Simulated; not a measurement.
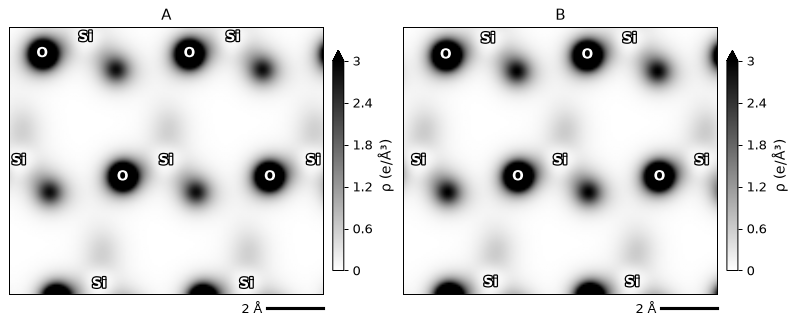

SiO$_{2}$. The valence pseudo-density of two cells that differ in size and shape, on the (100) plane of each (indices in the axes of the calculation cell), at one length scale and on one colour scale; one has 14.5 and the other 15.7 Å³ an atom.

Space group I-42d.

These are results of DFT r2SCAN, scalar-relativistic, plane waves, PAW, not measurements.

Question: Which is the denser cell? Describe the effect of the change.

Answer: Panel B is the smaller cell, by 7 % in volume. From the larger cell to the smaller, the shortest Si–O contact goes from 1.64 to 1.60 Å, and the density at its midpoint from 1.2 to 1.3 e/Å³; the pressure goes from −8 to 4.4 GPa; the Kohn–Sham gap goes from 6.2 eV to 6.7 eV.

Cost: of two timed runs behind this (r2SCAN single point; inputs of 6 atoms), the shorter took 8.2 s of wall time and the longer 8.8 s, on 2 threads of AMD EPYC 7R43 (Zen 3). The hosts were shared with other jobs. The program was a development build.
